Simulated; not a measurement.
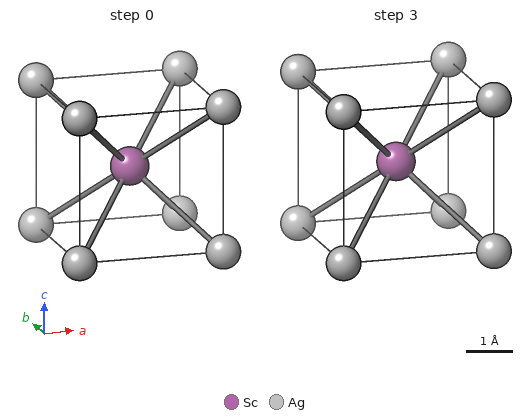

The structure of crystalline ScAg (a generated structure, set up in Pm-3m) (coarse preliminary run) before (left) and after (right) a relaxation, at one scale.

Style: ball-and-stick. Shown: the cell of the calculation, slightly off an axis.

Case: Pd → Ag, Ti → Sc on all its sites, cell and atoms relaxed.

Theory: DFT r2SCAN, scalar-relativistic, plane waves, PAW. Set-up: plane-wave cutoff 500 eV; k-point mesh 6 × 6 × 6; occupations gaussian; smearing width 0.1 eV; no spin polarisation; cell and atoms relaxed; force threshold 0.05 eV/Å; at most 60 steps.

Summarise the run.

No atom moves by more than 0.005 Å relative to the cell. Cell: a = b = c 3.271 → 3.421 Å (+4.6 %). Volume +14.5 %. Some distances before and after: Sc–Sc 3.271 → 3.421 Å, Ag–Sc 2.832 → 2.963 Å. The space group stays Pm-3m (No. 221). After 2 accepted moves (3 points after the start) the energy has fallen by 0.219 eV per cell of the calculation. All forces vanish by symmetry, so only the cell relaxes. Pressure: 15.87 GPa at the start and −0.13 GPa at the end. The SCF was repeated once at an unchanged geometry on a basis and grid sized afresh for the cell, which shifted the energy by 4.3 meV per cell of the calculation at most.

Run time: the r2SCAN cell relaxation behind this (2 atoms in its input) needed 7.8 s (wall time) on one thread (processor not recorded). Command: `dft run input.yaml --threads 1 --pin off --max-ram 1331MiB --backend cpu --events-out ev --progress --plain --runs-dir out`. The program was a development build.
